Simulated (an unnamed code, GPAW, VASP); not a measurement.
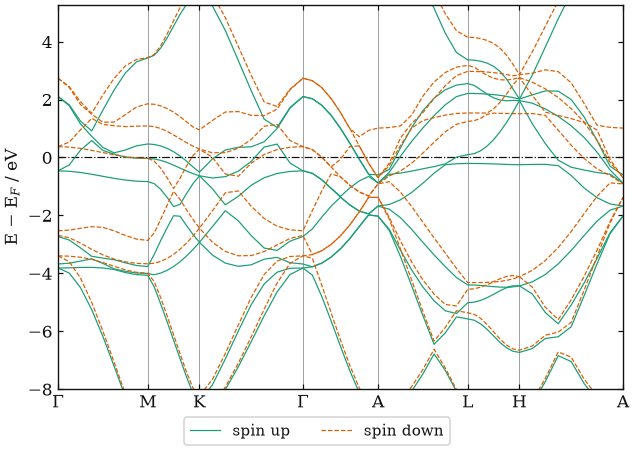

Band structure. Energies are counted from the Fermi level. The path runs straight from each named point to the next.

Q: Which of these calculations gave it?
A. AlB2-type CrB₂, space group P6/mmm, 3 atoms in the cell (a = 2.970 Å, c = 3.070 Å (hexagonal axes)); PBEsol
B. rocksalt AgBr, space group Fm-3m, 2 atoms in the primitive cell (cubic a = 5.740 Å); PBEsol+U
C. Al₂O₃, space group P-6m2 (No. 187), 5 atoms in the cell (a = 2.884 Å, c = 9.337 Å (hexagonal axes)); r2SCAN

A: A. A metal: 3 spin-up and 3 spin-down bands cross the Fermi level along this path. At Γ the nearest levels lie 0.46 eV below and 0.38 eV above the Fermi level. A hexagonal (primitive) lattice: the path Γ–M–K–Γ–A–L–H–A runs through the special points of its Brillouin zone.

unnamed code; PBEsol, all-electron LAPW, non-relativistic, collinear spin, ferromagnetic start, no spin-orbit coupling, 10×10×9 k mesh, Fermi-Dirac smearing of 0.05 eV.

The run ends ferromagnetic, with 1.18 μB a cell. A cell with one magnetic atom can't hold antiferromagnetic order, which such compounds often take. The k mesh is thin for a metal, so its Fermi level is uncertain. The cell is at −10 GPa in this functional. Bands are joined in order of energy, so crossings between the computed points show as kinks or gaps.

Time and hardware:

- unnamed code: 3 s of wall time on 4 threads of an AMD EPYC 9R45 (Zen 5), started by `dft run input.yaml --threads 4 --pin off --max-ram 12288MiB --backend cpu --events-out ev --progress --plain --runs-dir out`.

The time is that of one run on a host shared with other jobs, which can slow it. A time includes anything else that the run computed. The unnamed code was a development build.
